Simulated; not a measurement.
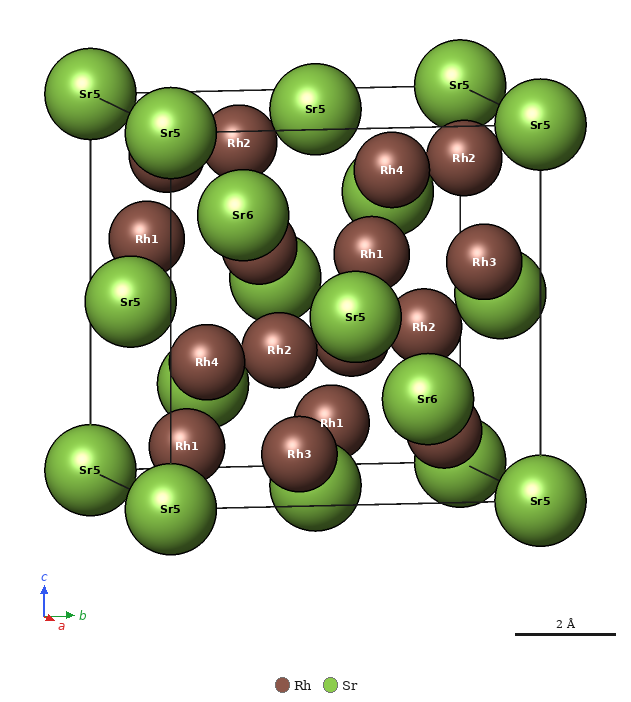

Fig. 1: The structure as given in the input (spheres-only view of the cell 4 times as large as that of the calculation, set on its symmetry axes, seen slightly off an axis; atoms are numbered from 1 in the order of the input).

## SrRh2: a changed input and its effect

System: SrRh2 (6 atoms in the cell).
Method of the first run: DFT, r2SCAN, dispersion d4, plane waves, PAW, no spin polarisation.

The structure derives from an entry of the Crystallography Open Database. Text and figures count atoms from 1; the logs count them from 0 in places.

### Input file, the first run
```yaml
crystal:
  lattice:
    - [0.0, 3.819575, 3.819575]
    - [3.819575, 0.0, 3.819575]
    - [3.819575, 3.819575, 0.0]
  atoms:
    - { symbol: Rh, position: [0.625, 0.625, 0.625] }
    - { symbol: Rh, position: [0.125, 0.625, 0.625] }
    - { symbol: Rh, position: [0.625, 0.625, 0.125] }
    - { symbol: Rh, position: [0.625, 0.125, 0.625] }
    - { symbol: Sr, position: [0.0, 0.0, 0.0] }
    - { symbol: Sr, position: [0.25, 0.25, 0.25] }
  symmetry: { tolerance: 0.0003 }
kpoints:
  mp_grid: { grid: [4, 4, 4], shift: [0, 0, 0] }
magnetization:
  spin_polarized: false
scf:
  occupations: { method: gaussian, width: 0.0897 }
  mixing: { preconditioner: resta }
hamiltonian:
  pseudopotentials: { kind: paw }
  xc: r2scan
  dispersion: d4
basis:
  ecutwfc: 500
output:
  forces: true
  stress: true
  eigenvalues: true
```

Command:
```bash
dft run input.yaml --threads 1 --pin off --max-ram 2560MiB --backend cpu --events-out ev --progress --plain --runs-dir out
```

Hardware: 1 thread of an Arm (aarch64) CPU, shared host.

### Output, shortened to warnings, some set-up lines, iterations and results (the first run)
```
Basis set: ecut = 500 eV, 2741 PW (Γ), exchange–correlation on 160×160×160 points (64 copies of the dense FFT grid, shifted against one another)
Symmetry: 48 space group operations
k-points: 8 of 64
Initial density: superposition of atomic densities (neutral atoms: chi_scale 0, normalization atom), corrected by the library's trained network
[...]
SCF iter   1: F=—  HF=-32773.691399 eV  |F-HF|=—  |Δ(HF+E_count)|=         —  Δρ=2.35e-2  dr2=6.39e-1  dr2_τ=7.75e-2  ethr=1.77e-3  ⟨swp⟩=7.9  Hψ=1789  notcnv=0  defer=7
SCF iter   2: F=—  HF=-32773.844714 eV  |F-HF|=—  |Δ(HF+E_count)|=   1.53e-1  Δρ=1.03e-2  dr2=5.76e-2  dr2_τ=1.60e-2  ethr=7.27e-4  ⟨swp⟩=3.2  Hψ=688  notcnv=0  defer=21
SCF iter   3: F=—  HF=-32773.849097 eV  |F-HF|=—  |Δ(HF+E_count)|=   4.38e-3  Δρ=4.61e-3  dr2=1.51e-2  dr2_τ=6.11e-4  ethr=6.55e-5  ⟨swp⟩=1.0  Hψ=403  notcnv=0  defer=13
SCF iter   4: F=—  HF=-32773.848682 eV  |F-HF|=—  |Δ(HF+E_count)|=   4.15e-4  Δρ=8.91e-4  dr2=5.60e-4  dr2_τ=5.21e-5  ethr=1.71e-5  ⟨swp⟩=2.2  Hψ=593  notcnv=0  defer=13
SCF iter   5: F=—  HF=-32773.848873 eV  |F-HF|=—  |Δ(HF+E_count)|=   1.91e-4  Δρ=4.22e-4  dr2=3.11e-4  dr2_τ=1.46e-5  ethr=6.36e-7  ⟨swp⟩=2.0  Hψ=756  notcnv=0  defer=13
SCF iter   6: F=—  HF=-32773.848830 eV  |F-HF|=—  |Δ(HF+E_count)|=   4.30e-5  Δρ=6.30e-5  dr2=4.27e-6  dr2_τ=1.30e-6  ethr=3.54e-7  ⟨swp⟩=2.0  Hψ=548  notcnv=0  defer=13
SCF iter   7: F=—  HF=-32773.848825 eV  |F-HF|=—  |Δ(HF+E_count)|=   5.33e-6  Δρ=4.11e-5  dr2=2.49e-6  dr2_τ=7.43e-8  ethr=4.85e-9  ⟨swp⟩=2.5  Hψ=598  notcnv=0  defer=13
SCF iter   8: F=—  HF=-32773.848825 eV  |F-HF|=—  |Δ(HF+E_count)|=   1.29e-7  Δρ=9.57e-6  dr2=1.54e-7  dr2_τ=2.85e-9  ethr=2.83e-9  ⟨swp⟩=2.0  Hψ=508  notcnv=0  defer=13
SCF iter   9: F=-32773.848825 eV  HF=-32773.848825 eV  |F-HF|=5.90e-9  |Δ(HF+E_count)|=   1.25e-8  Δρ=2.14e-6  dr2=7.70e-9  dr2_τ=2.35e-10  ethr=1.14e-10  ⟨swp⟩=10.5  Hψ=1623 …
SCF 1 converged in 9 iterations: F = -32773.848825 eV  dr2 = 7.70e-9
SCF converged after 9 iterations
Free energy (F): -32773.848825 eV
Harris-Foulkes:  -32773.848825 eV  (|F-HF|=5.90e-9)
Internal energy: -32773.824312 eV  (E = F + TS)
E sigma→0 (E₀):  -32773.836568 eV
Entropy (-TS):   -0.024513 eV (-4.085 meV/atom)
Fermi energy:    15.842279 eV
--- Per-component energies (eV) ---
  E_band       = -819.902646
  E_kinetic    = 2796.213144
  E_local      = -9850.095511  (includes V_loc(G=0)·N_el)
  E_nonlocal   = 1834.169380
  E_hartree    = 3550.119912
  E_xc         = -1196.292925
  E_vxc        = -1615.587700  (∫ρ·V_xc dr)
  E_paw        = -19852.778267  (= ΣΔE_a)
  E_vpaw       = -1189.666644  (= ΣTr[D̂ρ^β])
  E_aug_tail   = 0.002769  (compensation charges beyond the density's cutoff)
  E_vtau       = 104.812180  (kinetic-family band-sum trace: ∫τ·v_τ [+ j·A + Jᵃ·Aᵃ] dr)
  E_ewald      = -10052.391663
  E_disp       = -0.999238  (pairwise vdW)
  E_core_change = -1.771911  (= ΣΔE_core)
  E_smearing   = -0.024513  (= −TS)
  E_closure    = 0.000000  (closes the sum)
  Σ components = -32773.848825   (vs F -32773.848825, Δ=0.00e0)
--- Forces (eV/Å), atoms counted from 1 ---
  atom   1  Rh     0.00000000    -0.00000000    -0.00000000
  atom   2  Rh     0.00000000     0.00000000     0.00000000
  atom   3  Rh     0.00000000     0.00000000     0.00000000
  atom   4  Rh     0.00000000    -0.00000000    -0.00000000
  atom   5  Sr    -0.00000000    -0.00000000    -0.00000000
  atom   6  Sr    -0.00000000    -0.00000000     0.00000000
  max |Σ_I F_I| component: 4.63e-18 eV/Å
--- Stress (GPa, compression-positive) ---
        1.126745      -0.000000      -0.000000
       -0.000000       1.126745      -0.000000
        0.000000       0.000000       1.126745
  P = ⅓ Tr σ = 1.1267 GPa (11.267 kbar)
```

The input of the second run differs as follows (lines with − go, lines with + come):
```diff
-  mixing: { preconditioner: resta }
+  initial_density: { chi_scale: 0.1 }
-  dispersion: d4
```

How does the second run compare with the first run?

The total energies belong to different models, so their difference says nothing on which is more stable or more accurate. The pressure goes from 1.13 to 2.43 GPa. The dispersion correction adds attraction between all atoms, which pulls the cell inwards and lowers the pressure. The SCF takes 10 iterations against 9. The two runs start from different initial densities, which also moves the count.

### Output, shortened to warnings, some set-up lines, iterations and results (the second run)
```
Basis set: ecut = 500 eV, 2741 PW (Γ), exchange–correlation on 160×160×160 points (64 copies of the dense FFT grid, shifted against one another)
Symmetry: 48 space group operations
k-points: 8 of 64
Initial density: superposition of atomic densities (chi_scale 0.1, normalization cell, long waves kept (reshape's long-wave potential 0.00 eV rms))
[...]
SCF iter   1: F=—  HF=-32785.941224 eV  |F-HF|=—  |Δ(HF+E_count)|=         —  Δρ=2.22e-1  dr2=1.05e2  dr2_τ=3.40e0  ethr=3.10e-3  ⟨swp⟩=8.5  Hψ=1954  notcnv=0
SCF iter   2: F=—  HF=-32772.138932 eV  |F-HF|=—  |Δ(HF+E_count)|=    1.38e1  Δρ=6.08e-2  dr2=2.40e0  dr2_τ=2.95e0  ethr=3.10e-3  ⟨swp⟩=4.0  Hψ=1114  notcnv=0  defer=19
SCF iter   3: F=—  HF=-32772.809004 eV  |F-HF|=—  |Δ(HF+E_count)|=   6.70e-1  Δρ=2.87e-2  dr2=5.81e-1  dr2_τ=3.74e-2  ethr=2.72e-3  ⟨swp⟩=3.2  Hψ=810  notcnv=0  defer=17
SCF iter   4: F=—  HF=-32772.856312 eV  |F-HF|=—  |Δ(HF+E_count)|=   4.73e-2  Δρ=4.96e-3  dr2=5.11e-2  dr2_τ=3.18e-3  ethr=6.60e-4  ⟨swp⟩=3.9  Hψ=838  notcnv=0  defer=9
SCF iter   5: F=—  HF=-32772.850541 eV  |F-HF|=—  |Δ(HF+E_count)|=   5.77e-3  Δρ=2.33e-3  dr2=1.15e-2  dr2_τ=6.82e-4  ethr=5.81e-5  ⟨swp⟩=2.4  Hψ=630  notcnv=0  defer=9
SCF iter   6: F=—  HF=-32772.849507 eV  |F-HF|=—  |Δ(HF+E_count)|=   1.03e-3  Δρ=5.53e-4  dr2=4.99e-4  dr2_τ=1.74e-5  ethr=1.31e-5  ⟨swp⟩=2.0  Hψ=507  notcnv=0  defer=4
SCF iter   7: F=—  HF=-32772.849564 eV  |F-HF|=—  |Δ(HF+E_count)|=   5.66e-5  Δρ=1.75e-4  dr2=2.31e-5  dr2_τ=1.67e-6  ethr=5.67e-7  ⟨swp⟩=2.0  Hψ=594  notcnv=0  defer=4
SCF iter   8: F=—  HF=-32772.849586 eV  |F-HF|=—  |Δ(HF+E_count)|=   2.20e-5  Δρ=3.69e-5  dr2=1.78e-6  dr2_τ=2.40e-7  ethr=2.63e-8  ⟨swp⟩=2.0  Hψ=607  notcnv=0  defer=4
SCF iter   9: F=—  HF=-32772.849586 eV  |F-HF|=—  |Δ(HF+E_count)|=   7.93e-7  Δρ=1.97e-5  dr2=8.86e-7  dr2_τ=3.82e-8  ethr=2.02e-9  ⟨swp⟩=2.2  Hψ=604  notcnv=0  defer=4
SCF iter  10: F=-32772.849586 eV  HF=-32772.849586 eV  |F-HF|=1.97e-9  |Δ(HF+E_count)|=   7.61e-8  Δρ=3.88e-6  dr2=6.67e-9  dr2_τ=1.96e-9  ethr=1.14e-10  ⟨swp⟩=9.4  Hψ=1952  …
SCF 1 converged in 10 iterations: F = -32772.849586 eV  dr2 = 6.67e-9
SCF converged after 10 iterations
Free energy (F): -32772.849586 eV
Harris-Foulkes:  -32772.849586 eV  (|F-HF|=1.97e-9)
Internal energy: -32772.825074 eV  (E = F + TS)
E sigma→0 (E₀):  -32772.837330 eV
Entropy (-TS):   -0.024513 eV (-4.085 meV/atom)
Fermi energy:    15.842241 eV
--- Per-component energies (eV) ---
  E_band       = -819.905456
  E_kinetic    = 2796.214729
  E_local      = -9850.109680  (includes V_loc(G=0)·N_el)
  E_nonlocal   = 1834.173165
  E_hartree    = 3550.130515
  E_xc         = -1196.292825
  E_vxc        = -1615.587576  (∫ρ·V_xc dr)
  E_paw        = -19852.780173  (= ΣΔE_a)
  E_vpaw       = -1189.667759  (= ΣTr[D̂ρ^β])
  E_aug_tail   = 0.002769  (compensation charges beyond the density's cutoff)
  E_vtau       = 104.812193  (kinetic-family band-sum trace: ∫τ·v_τ [+ j·A + Jᵃ·Aᵃ] dr)
  E_ewald      = -10052.391663
  E_core_change = -1.771911  (= ΣΔE_core)
  E_smearing   = -0.024513  (= −TS)
  E_closure    = -0.000000  (closes the sum)
  Σ components = -32772.849586   (vs F -32772.849586, Δ=0.00e0)
--- Forces (eV/Å), atoms counted from 1 ---
  atom   1  Rh     0.00000000    -0.00000000    -0.00000000
  atom   2  Rh     0.00000000    -0.00000000     0.00000000
  atom   3  Rh     0.00000000     0.00000000    -0.00000000
  atom   4  Rh     0.00000000     0.00000000    -0.00000000
  atom   5  Sr     0.00000000     0.00000000     0.00000000
  atom   6  Sr    -0.00000000    -0.00000000    -0.00000000
  max |Σ_I F_I| component: 1.73e-18 eV/Å
--- Stress (GPa, compression-positive) ---
        2.431314      -0.000000       0.000000
        0.000000       2.431314      -0.000000
        0.000000       0.000000       2.431314
  P = ⅓ Tr σ = 2.4313 GPa (24.313 kbar)
```

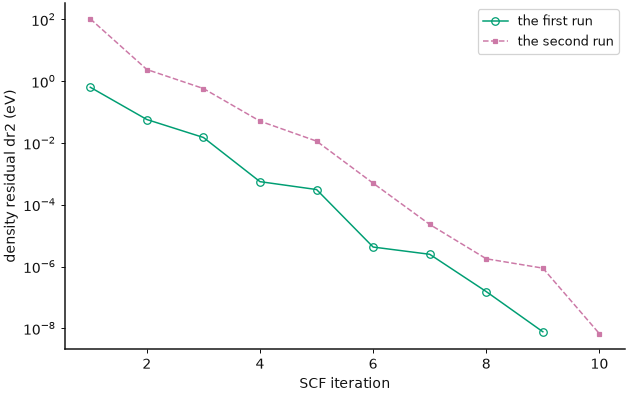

Fig. 2: Convergence of the two runs: density residual dr2 against the SCF iteration. The first run takes 9 iterations in all, and the second run takes 10.

### The two runs side by side

| quantity | the first run | the second run |
| --- | --- | --- |
| outcome | converged | converged |
| free energy per atom (eV) | −5462.3081 | −5462.1416 |
| energy per atom, smearing taken to zero (eV) | −5462.3061 | −5462.1396 |
| pressure (GPa) | 1.13 | 2.43 |
| largest force (eV/Å) | 0.000 | 0.000 |
| SCF iterations | 9 | 10 |
| irreducible k-points | 8 | 8 |
| plane waves at Γ | 2741 | 2741 |
| wall time (shared host) | 8.4 s | 9.1 s |
